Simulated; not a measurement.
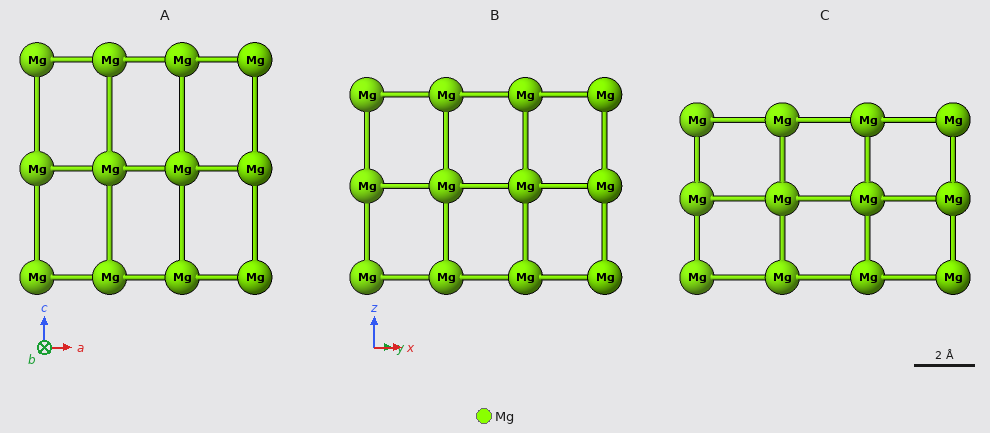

A scan of a crystal of Mg (P6/mmm): the ratio of the cell's length along z to its lengths across, counted as 1 for the reference, is changed at fixed volume (a c/a path), with the atoms kept at their fractional coordinates. x, y and z are the Cartesian axes of the input. Style: ball-and-stick. Shown: the cell of the calculation, repeated 3 × 2 × 2 with one cell outlined, along the b axis.

Theory: DFT PBE, scalar-relativistic, plane waves, PAW. (plane-wave cutoff 420 eV; k-point mesh 21 × 21 × 18; occupations gaussian; smearing width 0.15 eV; no spin polarisation). Energies (free energies at the smearing named) are counted from the cell as listed in its source, which wasn't relaxed.

### Rank the frames from lowest to highest energy.

Lowest first: B (the relative ratio 1.00, 0.0 meV/atom), C (the relative ratio 0.80, 200.8 meV/atom), A (the relative ratio 1.30, 245.9 meV/atom). Over the whole scan: the lowest computed point lies at the relative ratio 1.00 (0.0 meV/atom). At the ends of the scan the energy is 200.8 meV/atom (0.80) and 245.9 meV/atom (1.30). The unrelaxed reference is under a pressure of 1.3 GPa. The distortion keeps the space group P6/mmm. At the relative ratio 1.30 the cell of the drawing goes a 3.050 → 2.795 Å, b 3.050 → 2.795 Å, c 3.045 → 3.627 Å.

Timing: 9 of the runs behind this (PBE single point) took 3 to 3.5 s of wall time each (median 3.3 s), on one thread (processor not recorded). The program was a development build.
